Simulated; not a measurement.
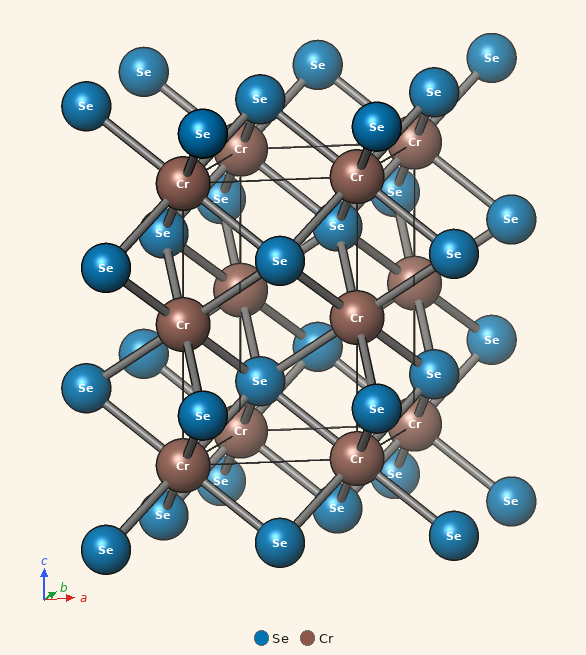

The crystal in a ball-and-stick representation, seen slightly off an axis. One simulation cell is framed, with atoms on its boundary repeated. A few atoms beyond the faces are included.

```yaml
crystal:
  lattice:
    - [1.87340, 3.24482, 0.00000]
    - [-1.87340, 3.24482, 0.00000]
    - [0.00000, 0.00000, 6.08981]
  atoms:
    - { symbol: Se, position: [0.33330, 0.33340, 0.25000] }
    - { symbol: Se, position: [0.66660, 0.66670, 0.75000] }
    - { symbol: Cr, position: [0.00000, 0.00000, 0.00000] }
    - { symbol: Cr, position: [0.00000, 0.00000, 0.50000] }
```

Results below were computed with DFT, PAW plane waves, PBE; the settings were a kinetic-energy cutoff of 420 eV, a 10×10×6 sampling of the Brillouin zone, Fermi-Dirac smearing of 0.031 eV, no spin polarisation (a spin-restricted run, not always the ground state). The pressure of the cell is -17 GPa.

Give the Bader charge of each element.

Cr +0.92 e; Se -0.92 e.

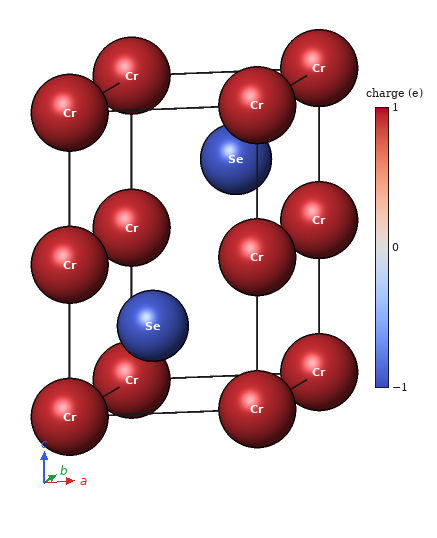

The atoms coloured by those charges.

Where the cell comes from: a structure as deposited in the Crystallography Open Database, scaled to 103.0 % of the listed volume. No relaxation was applied. It was run through an electronic-structure code as a DFT input.

At this level of theory the cell isn't at rest (stretched, at -17 GPa), so its distances can differ from those at equilibrium, the more so the softer the solid.

The run behind this (4 atoms in its input) took 40 s on one thread (processor not recorded). The program was a development build.
